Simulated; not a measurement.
```cif
data_structure
_symmetry_space_group_name_H-M 'P 1'
_symmetry_Int_Tables_number 1
_cell_length_a 3.9534
_cell_length_b 3.9830
_cell_length_c 3.1602
_cell_angle_alpha 90.000
_cell_angle_beta 90.000
_cell_angle_gamma 90.000
_cell_volume 49.76
loop_
_atom_site_label
_atom_site_type_symbol
_atom_site_fract_x
_atom_site_fract_y
_atom_site_fract_z
_atom_site_occupancy
Ni1 Ni 0.00000 0.50000 0.50000 1
Ni2 Ni 0.50000 0.00000 0.50000 1
Al1 Al 0.00000 0.00000 0.00000 1
Al2 Al 0.50000 0.50000 0.00000 1
```

Space group Cmmm; a cell that goes back to a database of computed crystals (as listed there, or changed since), not necessarily the ambient phase; computed pressure about −8 GPa in this cell; the program warned that a starting moment wasn't kept; spin-polarised, but the moments vanished.

The calculation used an electronic-structure code, Kohn-Sham DFT of a periodic cell, PBEsol, built-in PAW.

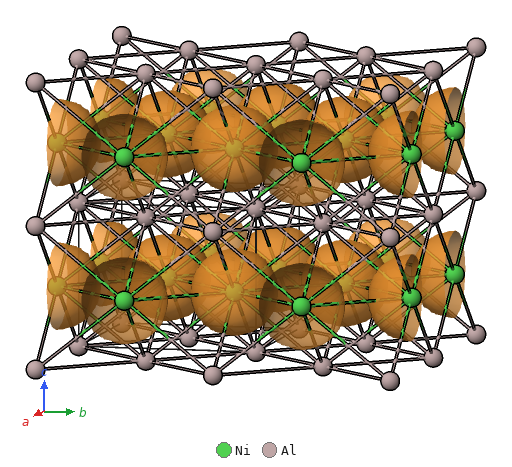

AlNi. Isosurface of the valence charge density (pseudo) at 0.5 e/Å³ (orange), seen slightly off an axis. Sticks mark near contacts.

In a PAW calculation such maps are meaningful between the atoms, not at the nuclei.

Q: Which contacts does the surface bridge?

A: At this value the density breaks into separate islands; it holds about 75 % of the electrons treated as valence (semicore included). It bridges none of the near contacts. It is pinched off along the sampled Al–Ni (2.53 Å), Ni–Ni (2.81 Å) and Al–Al (2.81 Å) contacts. On the grid the lowest density along these lines, outside the cores, is 0.24 e/Å³ (Al–Ni, 2.53 Å), 0.23 e/Å³ (Ni–Ni, 2.81 Å) and 0.22 e/Å³ (Al–Al, 2.81 Å).

Q: Metal or insulator at this level of theory?

A: It is gapless in this calculation (a metal or semimetal).

A run of the PBEsol single point behind this (2 atoms in its input) took 8.3 s (wall time) on one thread of Intel Xeon at 2.3 GHz, with a peak memory of 0.44 GiB. Launch command: `dft run input.yaml --threads 1 --pin off --max-ram 3584MiB --backend cpu --events-out ev --progress --plain --runs-dir out`. The host was shared, so the time is rough. The program was a development build.
